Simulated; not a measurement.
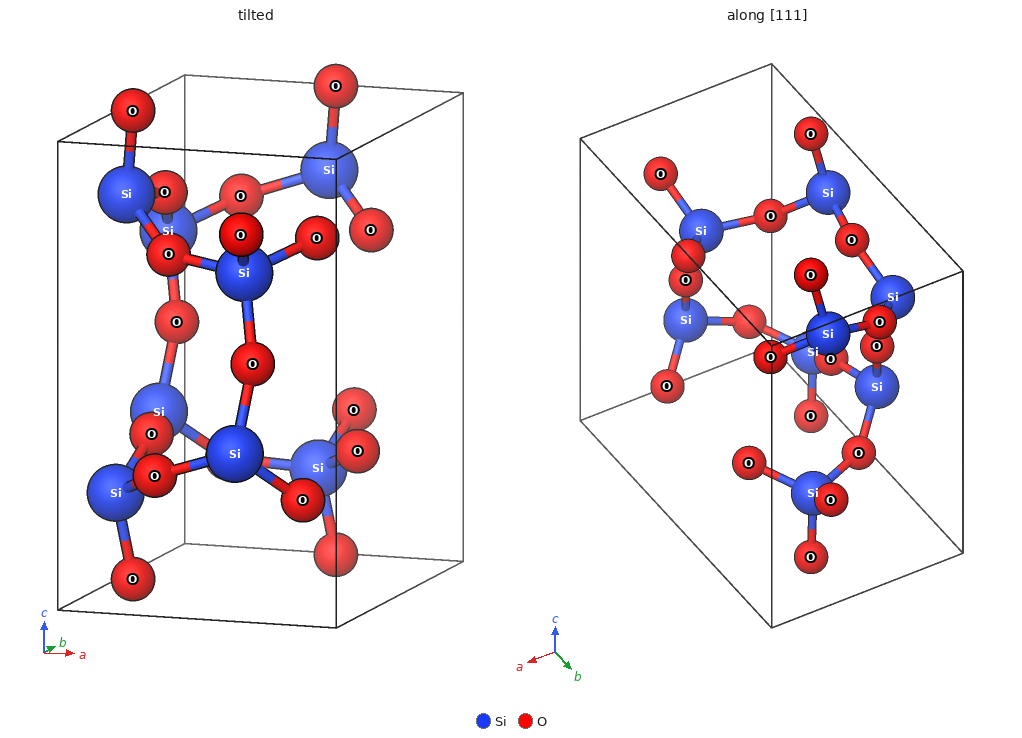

A ball-and-stick rendering, viewed slightly off an axis and along [111]. The conventional unit cell is drawn as a box.

Notes on the structure:

- The stoichiometry is SiO$_{2}$.
- The lattice is base-centred monoclinic and the space group Cc (No. 9).
- The cell has 24 atoms, namely 8 Si, 16 O.
- Si is coordinated by four O in a tetrahedral arrangement. Each O is bonded to two Si.
- The bonds build a three-dimensional framework.

Source of the structure: a structure as deposited in the Crystallography Open Database, scaled to 101.9 % of the listed volume. The atoms were relaxed in a fixed cell with DFT, PAW plane waves, r2SCAN.

Timing: the run behind this (12 atoms in its input) took 1.7 min on 2 threads of Arm Neoverse V1. The host was shared, so the time is rough. The program was a development build.
